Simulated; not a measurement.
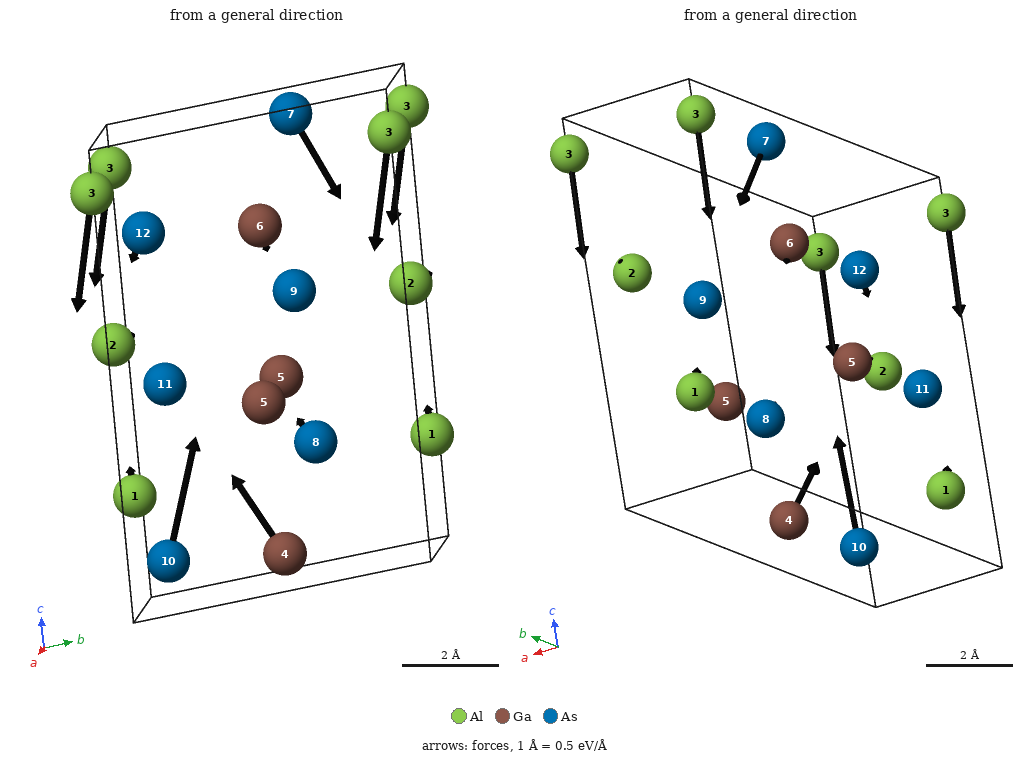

The crystal in a spheres-only representation, seen from two general directions. The lines enclose the simulation cell; boundary atoms appear with their images. The arrows are the computed forces on the atoms.

System: AlGaAs$_{2}$. All computed values are from the program, DFT r2SCAN, scalar-relativistic, plane waves, PAW. Settings: an energy cutoff of 500 eV, k-points on a 7×4×3 grid, Gaussian smearing of 0.05 eV, no spin polarisation.

Has this structure been optimised to equilibrium?

Answer. No. The atoms still feel forces of up to about 1.1 eV/Å, far above a usual threshold of 0.01 to 0.03 eV/Å.

Source of the structure: a structure listed in the Materials Project. The crystal was then opened or pressed together across a cut. It was run through an electronic-structure code as a DFT input.

Run time: the r2SCAN single point behind this (12 atoms in its input) took 66 s (wall time) on 2 threads of virtual AMD Turin (Zen 5), with a peak memory of 1.5 GiB. The host was shared, so the time is rough. The program was a development build.
